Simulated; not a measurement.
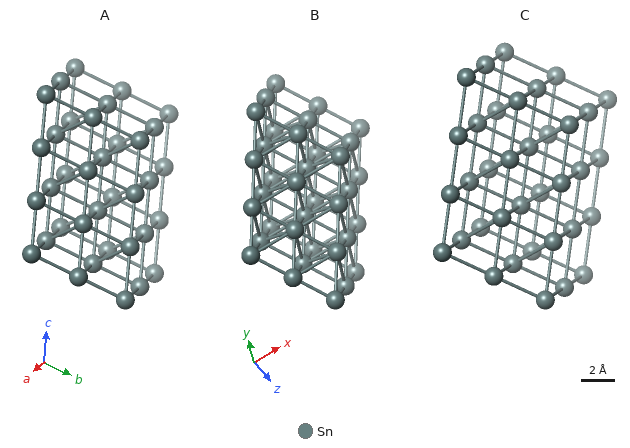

Energy scan for solid Sn (Im-3m), in which the cell is strained equally along x and y, with the atoms kept at their fractional coordinates. x, y and z are the Cartesian axes of the input. A ball-and-stick model of the cell of the calculation, repeated 2 × 2 × 3 with one cell outlined, seen slightly off an axis.

Level of theory: DFT r2SCAN, scalar-relativistic, plane waves, PAW. Set-up: plane-wave cutoff 500 eV; k-point mesh 18 × 18 × 18; occupations gaussian; smearing width 0.15 eV; no spin polarisation. Energies (free energies at the smearing named) are counted from the cell as listed in its source, which wasn't relaxed.

> Rank the frames from lowest to highest energy.

Lowest first: A (the strain 0.00, 0 meV/atom), C (the strain 0.15, 260 meV/atom), B (the strain −0.15, 608 meV/atom). Over the whole scan: the lowest computed point lies at the strain 0.00 (0 meV/atom). The distortion takes the space group from Im-3m to I4/mmm. At the strain −0.15 the cell of the drawing goes a 3.282 → 2.963 Å, b 3.282 → 2.963 Å, c 3.282 → 2.963 Å, α 109.5° → 114.1°, β 109.5° → 114.1°, γ 109.5° → 100.5°.

Cost: 10 of the runs behind this (r2SCAN single point) needed 12 to 55 s of wall time each (median 31 s), on one thread of AMD EPYC (Zen 3) or Intel Xeon at 2.5 GHz (Skylake/Cascade Lake). Launch command: `dft run input.yaml --threads 1 --pin off --max-ram 2560MiB --backend cpu --events-out ev --progress --plain --runs-dir out`. The hosts were shared, and the program was a development build.
